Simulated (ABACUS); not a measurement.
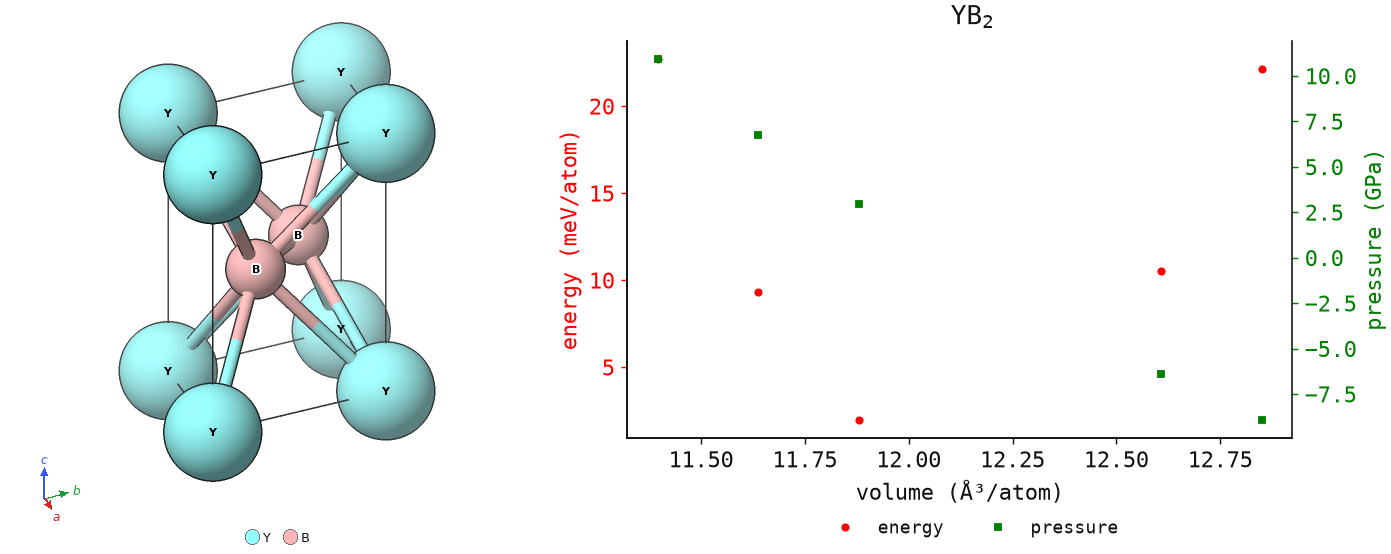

The picture above shows the energy and pressure against volume for YB₂, space group P6/mmm (No. 191). The conventional cell is drawn beside the plot.

The given structure:
```
CELL_PARAMETERS angstrom
3.30420 0.00000 0.00000
-1.65210 2.86152 0.00000
0.00000 0.00000 3.84650
ATOMIC_POSITIONS crystal
Y 0.00000 0.00000 0.00000
B 0.66667 0.33333 0.50000
B 0.33333 0.66667 0.50000
```

Computed with ABACUS 3.10.1: DFT in plane waves or numerical atomic orbitals with pseudopotentials, no spin polarisation; energies at scaled volumes of the given cell, shape and fractions fixed, counted from the fit's minimum, third-order Birch-Murnaghan fit. Level: PBE.

k mesh 9×9×7; occupations Fermi–Dirac; smearing width 0.05 eV; potentials PseudoDojo NC SR 0.4.1 PBE standard; wave cutoff 1034 eV; density cutoff 4136 eV; program settings basis pw.

The points at volume 12.12 Å³/atom and 12.37 Å³/atom are left out of the plot. What values does the calculation give there?

| volume (Å³/atom) | energy (meV/atom) | pressure (GPa) |
| --- | --- | --- |
| 12.12 | 0.04 | −0.45 |
| 12.37 | 3.06 | −3.55 |

Limits of the calculation: the atomic fractions, and in a volume scan the shape, are frozen while scaling, which makes layered, chain and framework solids too stiff.

Time and hardware: 8 timed runs behind this (PBE equation of state; inputs of 3 atoms) took 3.1 to 24 s of wall time each (median 3.4 s), on 4 MPI ranks of AMD EPYC 9R45 (Zen 5). Launch command: `OMP_NUM_THREADS=1 mpirun -np 4 abacus > log`. The hosts were shared with other jobs, which can slow a run.
